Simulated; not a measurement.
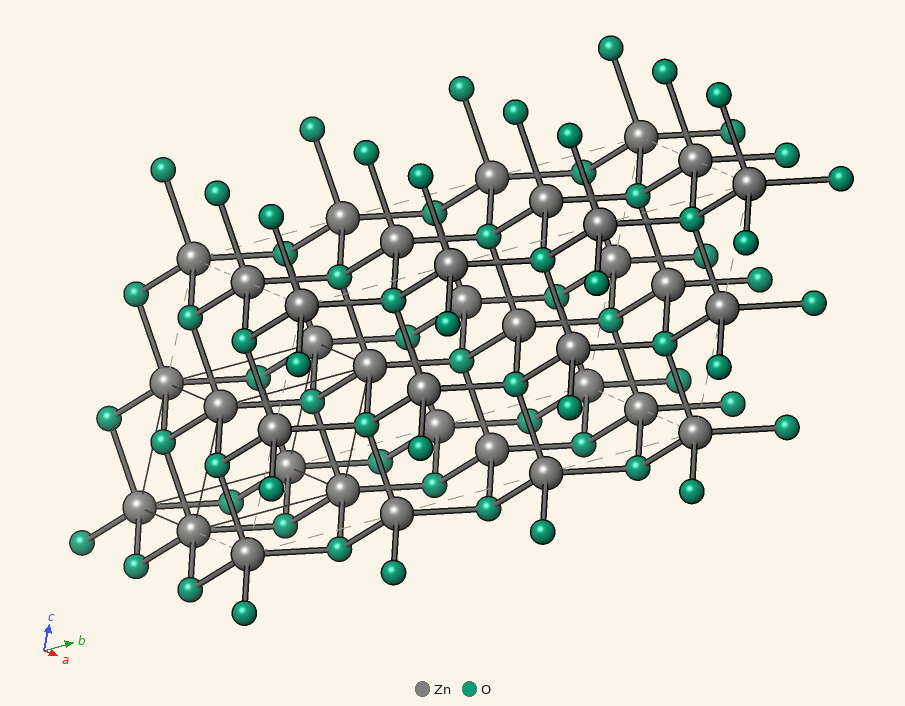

The figure gives a ball-and-stick picture of the atoms, viewed slightly off an axis. The drawing covers 2×3×2 cells, and the solid lines enclose one simulation cell. Some atoms of the next cells are drawn as well.

Here is the input:
```yaml
crystal:
  lattice:
    - [0.0, 2.32195269, 2.32195269]
    - [2.32195269, 0.0, 2.32195269]
    - [2.32195269, 2.32195269, 0.0]
  atoms:
    - { symbol: Zn, position: [0.0, 0.0, 0.0] }
    - { symbol: O, position: [0.75, 0.75, 0.75] }
basis:
  ecutwfc: 500
kpoints:
  mp_grid: { grid: [10, 10, 10] }
hamiltonian:
  xc: r2scan
scf:
  occupations: { method: gaussian, width: 0.02 }
output:
  forces: true
  stress: true
  eigenvalues: true
```
Run as:
```sh
dft run input.yaml --threads 1 --pin off --max-ram 1331MiB --backend cpu --events-out ev --progress --plain --runs-dir out
```

Electronic-structure method: DFT r2SCAN, scalar-relativistic, plane waves, PAW. Parameters: an energy cutoff of 500 eV, Brillouin-zone sampling on a 10×10×10 mesh, Gaussian smearing of 0.02 eV, no spin polarisation.

### Metal or not?

A semiconductor at this level, with a gap of 1.04 eV on the k-mesh (the true edges may lie between mesh points, so the gap can be somewhat smaller).

### Would the cell expand or shrink if it could?

The computed pressure is -7.8 GPa (stretched: it would shrink).

Source of the structure: a structure as deposited in the Crystallography Open Database. The cell was then strained or its atoms displaced on purpose. It went into a calculation with the program.

At this level of theory the cell isn't at rest (stretched, at -8 GPa), so its distances can differ from those at equilibrium, the more so the softer the solid.

Run time: the r2SCAN single point behind this (2 atoms in its input) needed 7.9 s of wall time on one thread (processor not recorded). The program was a development build.
